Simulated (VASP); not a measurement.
## HgS: 7 runs along one coordinate

System: HgS (F-43m, 2 atoms in the cell).
Method: Kohn-Sham DFT of a periodic cell, PBEsol, VASP PAW PBE potentials, recommended, no spin polarisation (VASP 6.6.1).

The 7 runs differ only in the geometry, by an even scaling of the cell at fixed fractional positions. The structure derives from an entry of the Crystallography Open Database.

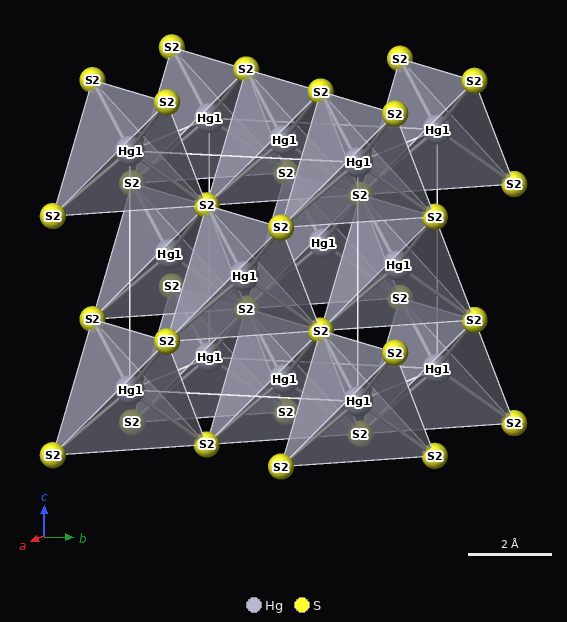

Figure 1. The structure of run 4 (polyhedral view of the cell 4 times as large as that of the calculation, set on its symmetry axes, seen slightly off an axis; polyhedra are completed across the faces of the cell; atoms are numbered from 1 in the order of the input).

## INCAR of run 4
```
PREC = Accurate
ENCUT = 520
EDIFF = 1E-7
ISMEAR = -1
SIGMA = 0.05
LREAL = F
LASPH = T
NELM = 60
ALGO = Normal
ISIF = 2
LWAVE = F
LCHARG = F
GGA = PS
NBANDS = 16
```

## KPOINTS of run 4
```
regular mesh
0
Gamma
  8 8 8
```

## POSCAR of run 4
```
HgS
1.0
    0.0000000000      2.9258500000      2.9258500000
    2.9258500000      0.0000000000      2.9258500000
    2.9258500000      2.9258500000      0.0000000000
Hg S
1 1
Direct
    0.0000000000      0.0000000000      0.0000000000
    0.7500000000      0.7500000000      0.7500000000
```

Command:
```bash
cat potpaw_PBE.64/Hg/POTCAR potpaw_PBE.64/S/POTCAR > POTCAR
mpirun -np 1 vasp_std > vasp.out
```

Lattice vectors (Å) and fractional positions of run 4:
```
   0.000000    2.925850    2.925850
   2.925850    0.000000    2.925850
   2.925850    2.925850    0.000000
Hg  0.000000  0.000000  0.000000
S   0.750000  0.750000  0.750000
```

Run 5 differs from it as follows:
```diff
-    0.0000000000      2.9258500000      2.9258500000
-    2.9258500000      0.0000000000      2.9258500000
-    2.9258500000      2.9258500000      0.0000000000
+    0.0000000000      2.9452270548      2.9452270548
+    2.9452270548      0.0000000000      2.9452270548
+    2.9452270548      2.9452270548      0.0000000000
```

## Results, with one run withheld

| run | volume per atom (Å³) | free energy per atom, from the lowest run given (meV) | pressure (GPa) |
| --- | --- | --- | --- |
| 1 | 23.544 | 32.56 | 5.88 |
| 2 | 24.045 | 16.70 | 4.12 |
| 3 | 24.546 | 6.06 | 2.55 |
| 4 | 25.047 | 0.05 | 1.15 |
| 5 | 25.548 | ? | ? |
| 6 | 26.049 | 0.00 | −1.19 |
| 7 | 26.550 | 5.07 | −2.17 |

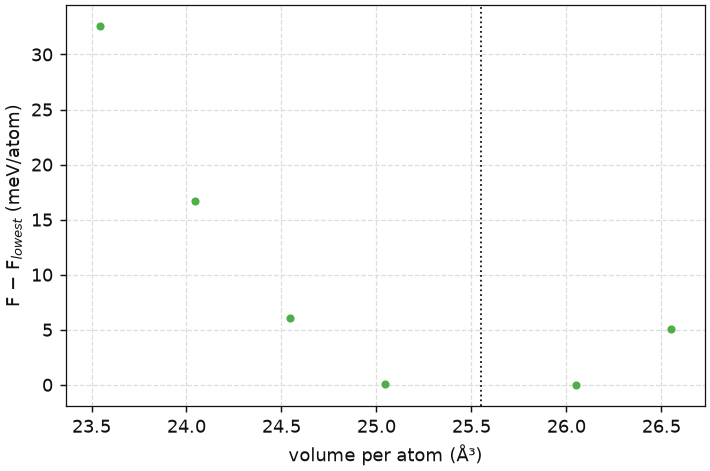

Figure 2. Free energy per atom of the runs given; the dotted line marks run 5.

Fit the runs given and predict run 5.

A cubic polynomial in V^(−2/3) (the Birch–Murnaghan form), fitted to the 6 runs given, misses them by at most 0.01 meV per atom. With x = V^(−2/3) − 0.11719 Å⁻², it reads F = 1.1028 + 3094.2 x + 8.2738e+05 x² + 3.309e+06 x³ (meV per atom). At run 5 it gives −1.81 meV per atom, and the run itself gives −1.81. The slope of the fit gives a pressure −dF/dV of −0.01 GPa there, and the run prints −0.08 GPa. The two needn't agree exactly: the fit is approximate, and the printed stress carries an error of its own. The fit has its minimum at 25.543 Å³ per atom, where V d²F/dV² gives 59.9 GPa: the bulk modulus at this level, since symmetry fixes the shape and the positions.

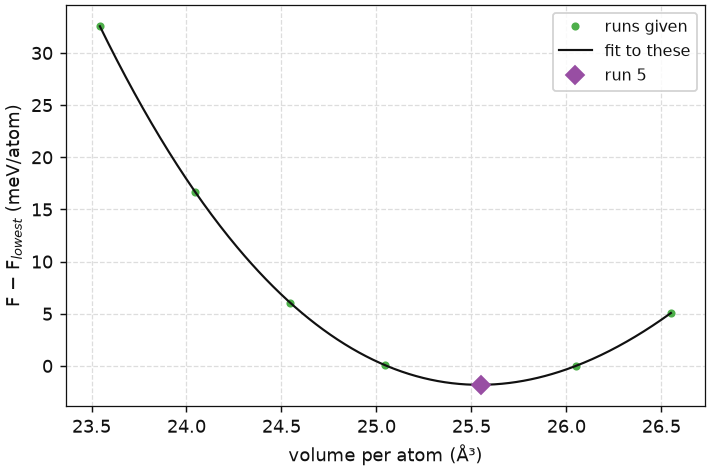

Figure 3. The fit and the withheld run.

## OSZICAR and lines of OUTCAR (run 5)
```
N       E                     dE             d eps       ncg     rms          rms(c)
DAV:   1     0.111300068528E+03    0.11130E+03   -0.86645E+03   928   0.102E+03
DAV:   2    -0.147057232731E+01   -0.11277E+03   -0.10521E+03  1096   0.246E+02
DAV:   3    -0.566363426760E+01   -0.41931E+01   -0.41813E+01  1232   0.482E+01
DAV:   4    -0.568937648855E+01   -0.25742E-01   -0.25740E-01  1072   0.387E+00
DAV:   5    -0.568971917565E+01   -0.34269E-03   -0.34268E-03  1256   0.433E-01    0.100E+01
DAV:   6    -0.529309342644E+01    0.39663E+00   -0.67283E-01  1360   0.121E+01    0.774E+00
DAV:   7    -0.528149154894E+01    0.11602E-01   -0.13912E-01  1160   0.271E+00    0.337E+00
DAV:   8    -0.527801325232E+01    0.34783E-02   -0.16052E-02  1080   0.156E+00    0.215E-01
DAV:   9    -0.527769392134E+01    0.31933E-03   -0.13928E-03  1144   0.569E-01    0.600E-02
DAV:  10    -0.527772130048E+01   -0.27379E-04   -0.15934E-04  1096   0.101E-01    0.645E-02
DAV:  11    -0.527772717279E+01   -0.58723E-05   -0.12825E-05  1256   0.400E-02    0.240E-02
DAV:  12    -0.527772999254E+01   -0.28197E-05   -0.68348E-06  1056   0.275E-02    0.983E-03
DAV:  13    -0.527772999113E+01    0.14065E-08   -0.49898E-07  1224   0.898E-03
   1 F= -.52777300E+01 E0= -.52774168E+01  d E =-.626364E-03
[... from OUTCAR:]
  free energy    TOTEN  =        -5.27772999 eV
  energy without entropy =       -5.27710363  energy(sigma->0) =       -5.27741681
 E-fermi :   1.8847     XC(G=0):  -9.4217     alpha+bet : -7.0647
  free  energy   TOTEN  =        -5.2777299911 eV
  energy  without entropy=       -5.2771036270  energy(sigma->0) =       -5.27741681
```

Notes: Spin–orbit coupling is left out, which matters for Hg.

Wall time of the runs with 2 atoms in the input: PBEsol single point, 20 s; PBEsol equation of state (6 runs), 21 to 29 s each. They ran on one MPI rank of Intel Xeon Platinum 8175M (Skylake/Cascade Lake). This isn't a like-for-like benchmark. The hosts were shared with other jobs, which can slow a run.
